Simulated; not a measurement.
Consider SrZn₂.

Space group Imma.

The calculation's input:

```
crystal:
  lattice:
    - [-4.779, 0.0, 0.0]
    - [-2.3895, -3.8975, 3.91]
    - [-2.3895, 3.8975, 3.91]
  atoms:
    - { symbol: Sr, position: [0.948, 0.802, 0.302] }
    - { symbol: Sr, position: [0.052, 0.198, 0.698] }
    - { symbol: Zn, position: [0.665, 0.396, 0.274] }
    - { symbol: Zn, position: [0.665, 0.774, 0.896] }
    - { symbol: Zn, position: [0.335, 0.604, 0.726] }
    - { symbol: Zn, position: [0.335, 0.226, 0.104] }
basis:
  ecutwfc: 420
  fft_grid_basis: typed
kpoints:
  mp_grid: { grid: [8, 8, 8] }
hamiltonian:
  xc: pbe
  pseudopotentials: { kind: paw }
scf:
  occupations: { method: gaussian, width: 0.05 }
output:
  forces: true
  stress: true
  eigenvalues: true
  bader: true
  write_density: true
  volumetric_format: npy
  elf: true
```

Run with:

```sh
dft run input.yaml --threads 2 --pin off --max-ram 4096MiB --backend cpu --events-out ev --progress --plain --runs-dir out
```

The picture shows the conventional cell (a = 4.78 Å, b = 7.79 Å, c = 7.82 Å, α = 90.00°, β = 90.00°, γ = 90.00°).

The calculation used an electronic-structure code, DFT PBE, scalar-relativistic, plane waves, PAW.

Q: How does the converged density differ from a superposition of free atoms?

A: Zn–Zn (2.73 Å): Δρ is +0.04 e/Å³ at the midpoint.
Sr–Zn (3.28 Å): Δρ is about zero at the midpoint.
Over the whole cell, outside the masked cores, the largest gain, 0.04 e/Å³, lies 1.4 Å from a zinc nucleus, and the largest loss lies at the edge of the masked core of Zn.
The rearranged charge, half the integral of |Δρ|, is about 0.14 e an atom.
Bader charges: Sr +1.23 and Zn −0.62 e. Among metals such charges hang on how the charge between the atoms is shared out.

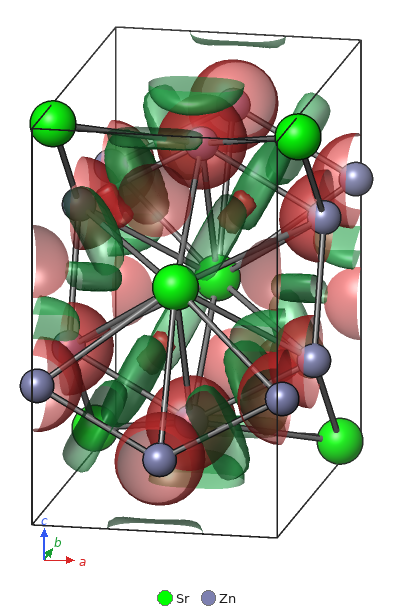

Computed deformation density: green surfaces at +0.02 and red ones at −0.02 e/Å³, in the conventional cell seen slightly off an axis (the regions close to the nuclei are left out).

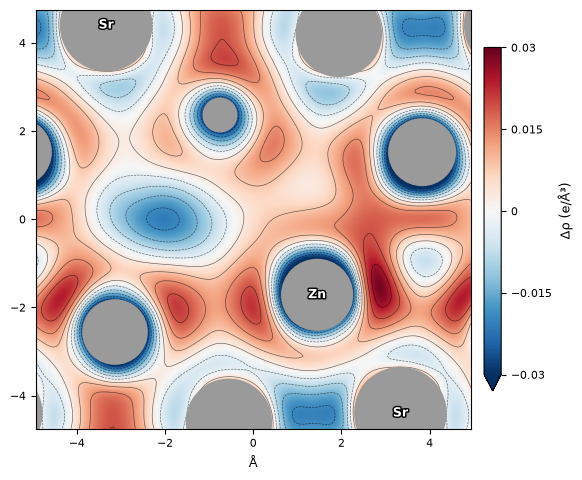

Computed deformation density: a map on the (111) plane of the conventional cell, with grey discs over the atomic cores.

Cores are masked to 1.0 Å (Sr) and 0.8 Å (Zn).

In a PAW calculation such maps are meaningful between the atoms, not at the nuclei.

Cost of the run: 76 s on 2 threads of Arm Neoverse N1, on a shared host, peak memory 0.65 GiB.
